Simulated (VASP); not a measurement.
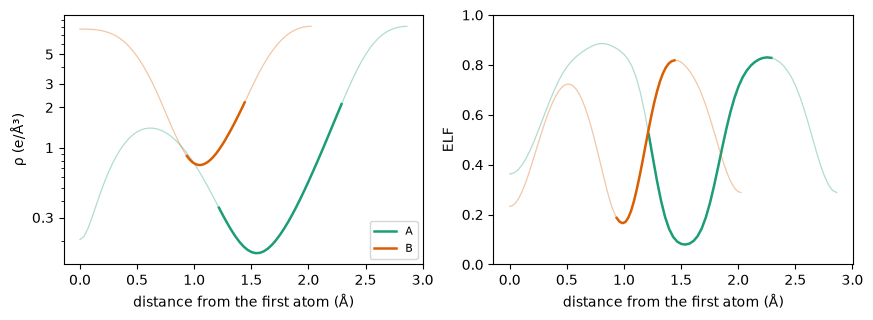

Figure. BaMoO3. Valence electron density and electron localisation function along straight lines between neighbouring atoms. Thin, pale parts lie inside the atomic spheres.

Space group Pm-3m; a structure from a database of computed crystals, not necessarily the ambient phase; computed pressure about −8 GPa in this cell.

The calculation used VASP, Kohn-Sham DFT of a periodic cell, LDA, VASP PAW LDA potentials, recommended.

The density is the valence pseudo-density of a PAW calculation; it isn't the true density close to the nuclei.

```
CELL_PARAMETERS angstrom
4.04840 0.00000 0.00000
0.00000 4.04840 0.00000
0.00000 0.00000 4.04840
ATOMIC_POSITIONS crystal
Ba 0.50000 0.50000 0.50000
Mo 0.00000 0.00000 0.00000
O 0.00000 0.50000 0.00000
O 0.00000 0.00000 0.50000
O 0.50000 0.00000 0.00000
```

**Which curve belongs to which contact (Ba–O and Mo–O)? The first atom named is at distance zero.**

Curve A: Ba–O (2.86 Å): ρ is about 0.18 e/Å³ halfway; the ELF is about 0.10 at the midpoint; an ionic contact with no shared pair. Curve B: Mo–O (2.02 Å): the density is about 0.75 e/Å³ at the midpoint; the ELF peaks at about 0.80 in the valence shell of O, 0.6 Å from its nucleus, and drops to about 0.15 between the two atoms: no shared electron pair shows on this line.

Cost: the LDA single point behind this (5 atoms in its input) took 25 s (wall time) on one MPI rank of AMD EPYC 7R13 (Zen 3). Command: `mpirun -np 1 vasp_std > vasp.out`. The host was shared, so the time is rough.
